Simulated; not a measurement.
```
Ni
1.0
     2.44802    0.00000    0.00000
    -1.22401    2.12005    0.00000
     0.00000    0.00000    4.07281
Ni
2
Cartesian
  1.2240 0.7067 3.0546
  0.0000 1.4134 1.0182
```

Space group P6₃/mmc; a cell that goes back to a database of computed crystals (as listed there, or changed since), not necessarily the ambient phase; computed pressure about 9 GPa in this cell; spin-polarised.

Level of theory: Kohn-Sham DFT of a periodic cell, B3LYP, built-in PAW.

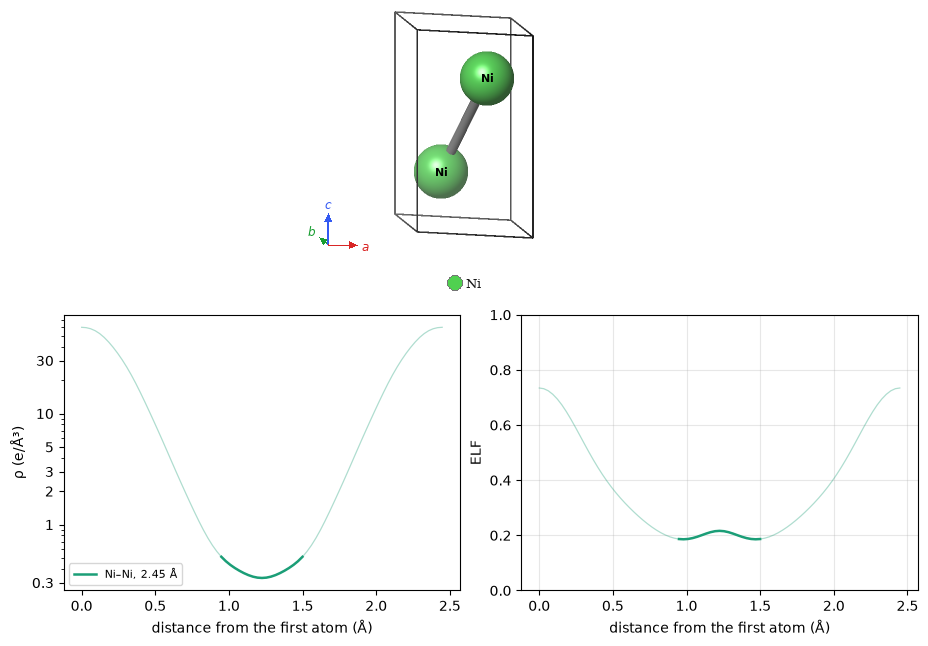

Ni. Valence electron density and ELF along straight lines between neighbouring atoms. Thin, pale parts lie inside the atomic spheres. The structure is drawn too.

In a PAW calculation such maps are meaningful between the atoms, not at the nuclei.

Q: What can be read from the curves?

A: Ni–Ni (2.45 Å): ρ at the midpoint is about 0.33 e/Å³; the ELF is about 0.20 at the midpoint (no localised pair shows between them).

A run of the B3LYP single point behind this (2 atoms in its input) took 43 s of wall time on 2 threads of Arm Neoverse V1, with a peak memory of 0.62 GiB. The host was shared, so the time is rough. The program was a development build.
